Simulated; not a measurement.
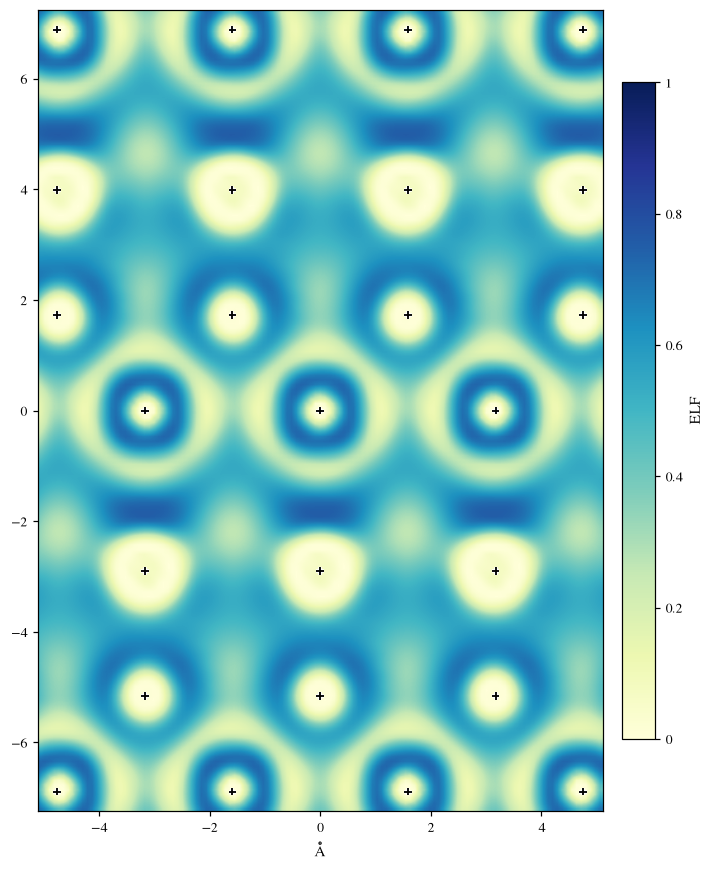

The ELF on a plane through atoms (crosses mark nuclei in the plane).

Computed with DFT, PAW plane waves, r2SCAN.

Candidates:
A. HCl, a = 5.07 Å, b = 5.39 Å, c = 5.75 Å, α = 90.00°, β = 90.00°, γ = 90.00°. Space group Fmmm; computed pressure about −10 GPa in this cell.
B. ScCuO$_{2}$, a = 3.19 Å, b = 3.19 Å, c = 11.31 Å, α = 90.00°, β = 90.00°, γ = 120.00°. Space group P6₃/mmc; computed pressure about 3 GPa in this cell; computed without spin polarisation.
C. AlBW, a = 3.17 Å, b = 13.77 Å, c = 3.07 Å, α = 90.00°, β = 90.00°, γ = 90.00°. Space group Cmcm; computed pressure about 9 GPa in this cell.

**Which system is this?**

Candidate C: AlBW on the (001) plane of the conventional cell, which holds W, Al and B. Al–B (2.26 Å): the ELF peaks at about 0.65 in the valence shell of B, 0.8 Å from its nucleus, and is about 0.60 at the midpoint. B–W (2.35 Å): the ELF peaks at about 0.60 in the valence shell of B, 0.8 Å from its nucleus, and is about 0.25 at the midpoint (no shared electron pair shows on this line).

Cost: 3 timed runs behind this (inputs of 2 to 8 atoms) took 16 s to 2 min of wall time each, on one thread (processor not recorded). The program was a development build.
